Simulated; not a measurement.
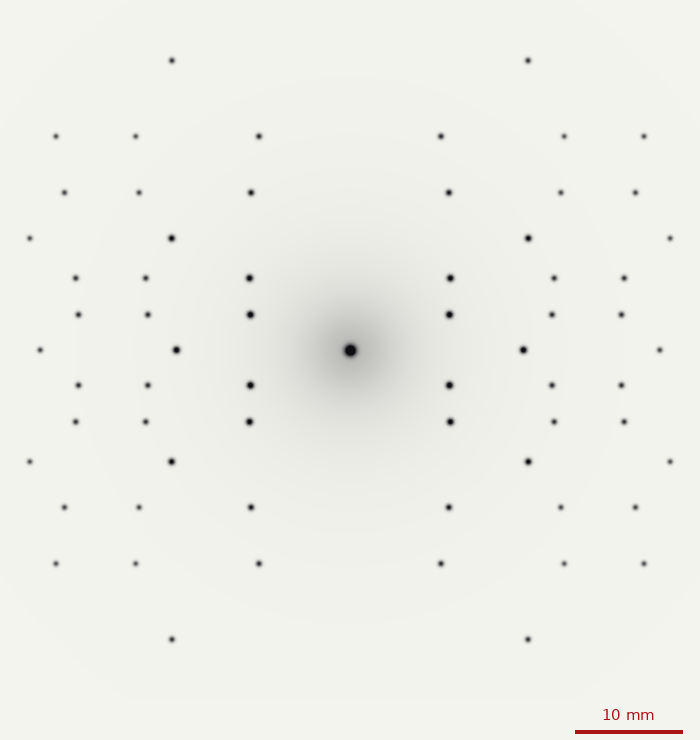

Simulated X-ray rotation photograph: Mo Kα radiation (λ = 0.7107 Å), cylindrical film of radius 28.65 mm unrolled, rotation axis vertical and normal to the beam, kinematic intensities without Lorentz or polarisation factors, the film spanning ±63° about the beam; spots down to d = 0.69 Å.

What lattice repeat along the rotation axis do the layer lines give?

Answer. The first layer line lies 3.3 mm from the equator, so tan ν = 0.116, sin ν = 0.115 and the period is λ/sin ν = 6.19 Å. Further lines follow at 6.8, 10.5, 14.8, 20.1, 27.3 mm.

The crystal is Co, space group Fm-3m (No. 225), a = 3.57 Å. Structure: the input geometry of an electronic-structure calculation (not necessarily at equilibrium).

About which axis was it rotated?

Answer. About [111] (or an equivalent direction), whose length in the conventional cell is 6.187 Å.

Run time: the calculation behind this (2 atoms in its input) took 7.5 s of wall time on 2 threads (processor not recorded). The program was a development build.
